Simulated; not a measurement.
## Electronic structure of NbB₂ in real space

The calculation's input:

```
crystal:
  lattice:
    - [3.086, 0.0, 0.0]
    - [-1.543, 2.6725543961, 0.0]
    - [0.0, 0.0, 3.306]
  atoms:
    - { symbol: Nb, position: [-0.001893, -0.005831, 0.010435] }
    - { symbol: B, position: [0.660358, 0.330092, 0.494811] }
    - { symbol: B, position: [0.340396, 0.655526, 0.518055] }
hamiltonian:
  xc: pbe
  pseudopotentials: { kind: paw }
kpoints:
  mp_grid: { grid: [10, 10, 8] }
scf:
  occupations: { method: fermi_dirac, width: 0.05 }
output:
  forces: true
  stress: true
  eigenvalues: true
  write_density: true
  write_potential: true
  elf: true
  volumetric_format: npy
```

Launched as:

```sh
dft run input.yaml --threads 2 --pin off --max-ram 5120MiB --backend cpu --events-out ev --progress --plain --runs-dir out
```

Below, planes, directions and counts refer to the standardised cell (a = 5.35 Å, b = 3.09 Å, c = 3.31 Å, α = 90.00°, β = 90.00°, γ = 90.00°).

Space group P1; changed on purpose from its base cell (atoms moved at random by about 0.05 A); not relaxed (largest force 0.9 eV/Å); computed pressure about 7 GPa in this cell.

Method: Kohn-Sham DFT of a periodic cell, PBE, built-in PAW.

The density is the valence pseudo-density of a PAW calculation; it isn't the true density close to the nuclei.

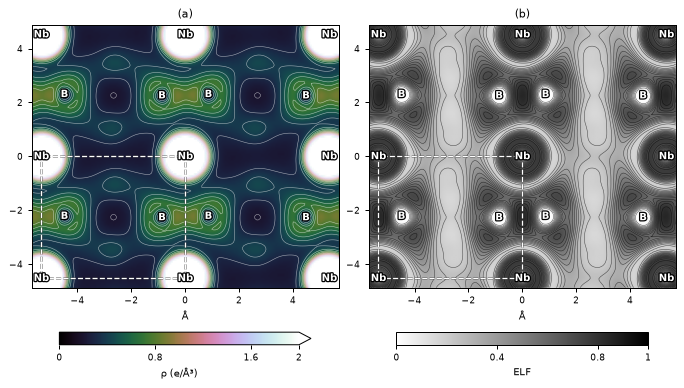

Figure 1. (a) valence pseudo-density; (b) ELF on the (011) plane of the standardised cell.

**What does the map show?**

- Atoms in the plane: Nb and B.
- B–B (1.73 Å): the density is about 0.84 e/Å³ at the midpoint; the ELF peaks at about 0.85 between the atoms.
- Nb–B (2.39 Å): the density is about 0.42 e/Å³ at the midpoint; the ELF peaks at about 0.60 in the valence shell of B, 0.8 Å from its nucleus, and is about 0.20 at the midpoint.
- Nb–B (2.43 Å): the density is about 0.4 e/Å³ at the midpoint; the ELF peaks at about 0.60 in the valence shell of B, 0.8 Å from its nucleus, and is about 0.20 at the midpoint: no shared electron pair shows on this line.
- Nb–B (2.46 Å): ρ at the midpoint is about 0.38 e/Å³; the ELF peaks at about 0.60 in the valence shell of B, 0.8 Å from its nucleus, and is about 0.20 at the midpoint; no shared electron pair shows on this line.
- Between the atoms the lowest density in this plane is 0.2 e/Å³.
- The features right at Nb lie inside the PAW spheres, where the map follows smoothed inner orbitals and isn't to be read closely.

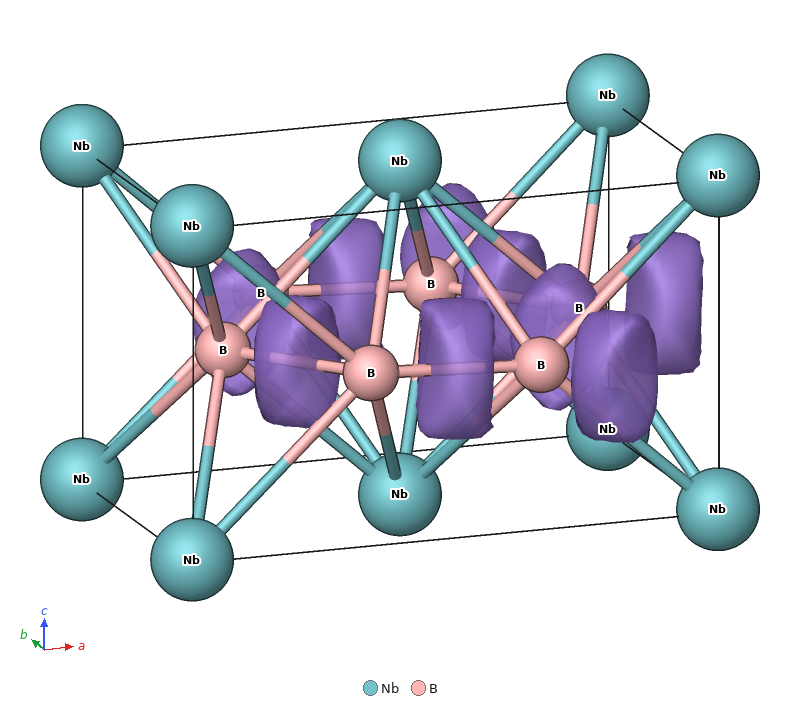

Figure 2. Isosurface of the electron localisation function at 0.7 (purple), seen slightly off an axis. Core shells and regions of very low density are left out. Sticks mark near contacts.

**Describe the localisation domains.**

The ELF exceeds this value in six regions between bonded B–B atoms, counted in one cell of 6 atoms. Any copies at cell faces, edges or corners count once.

**Does the calculation give a band gap?**

It has no gap at the Fermi level at this level of theory.
